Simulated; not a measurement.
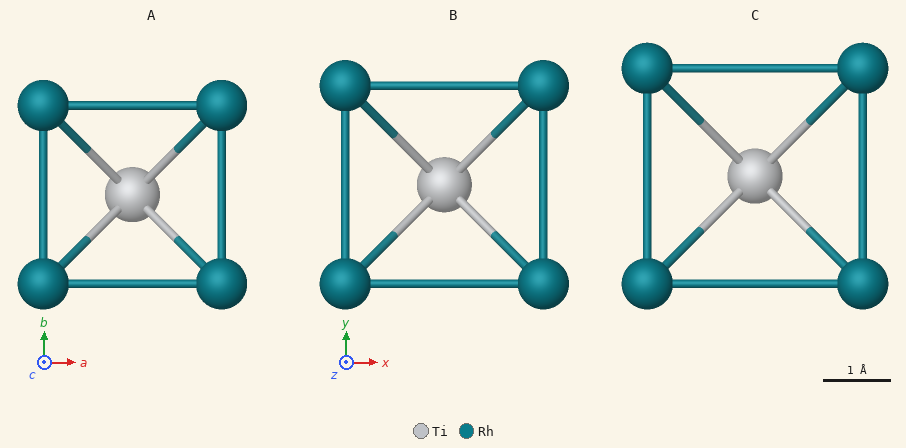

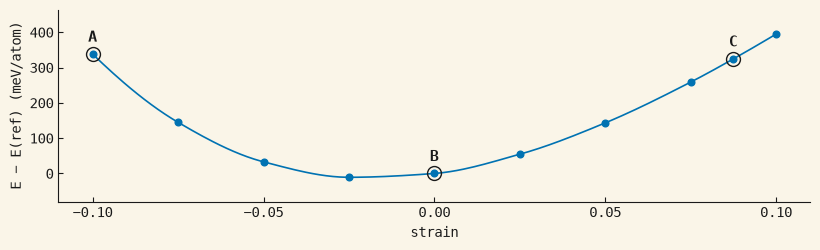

A scan of a crystal of TiRh (P4/mmm): the cell is strained equally along x and y, with the atoms kept at their fractional coordinates. x, y and z are the Cartesian axes of the input. The lettered frames are marked on the plot. The picture is a ball-and-stick view of the cell of the calculation, seen along the c axis.

These are results of an electronic-structure code, DFT PBEsol, scalar-relativistic, plane waves, PAW, not measurements. (plane-wave cutoff 420 eV; k-point mesh 16 × 16 × 14; occupations gaussian; smearing width 0.15 eV; no spin polarisation). Energies (free energies at the smearing named) are counted from the cell as listed in its source, which wasn't relaxed.

### Read off the main features of the energy profile.

Of the computed points the lowest is at the strain −0.025, −11 meV/atom. At the ends of the scan the energy is 338 meV/atom (−0.10) and 395 meV/atom (0.10). The unrelaxed reference is under a pressure of −6.7 GPa, which tilts the curve. The distortion keeps the space group P4/mmm. At the strain −0.10 the cell of the drawing goes a 2.988 → 2.689 Å, b 2.988 → 2.689 Å.

The computed points:

| strain | E − E(ref) (meV/atom) |
| --- | --- |
| −0.1000 | 338 |
| −0.0750 | 145 |
| −0.0500 | 33 |
| −0.0250 | −11 |
| 0.0000 | 0 |
| 0.0250 | 55 |
| 0.0500 | 143 |
| 0.0750 | 259 |
| 0.0875 | 325 |
| 0.1000 | 395 |

Time and hardware: 10 of the runs behind this (PBEsol single point; inputs of 2 atoms) took 6.9 to 13 s of wall time each (median 9 s), on one thread of Arm Neoverse V1 or Arm Neoverse V2. Launch command: `dft run input.yaml --threads 1 --pin off --max-ram 2560MiB --backend cpu --events-out ev --progress --plain --runs-dir out`. The hosts were shared with other jobs. The program was a development build.
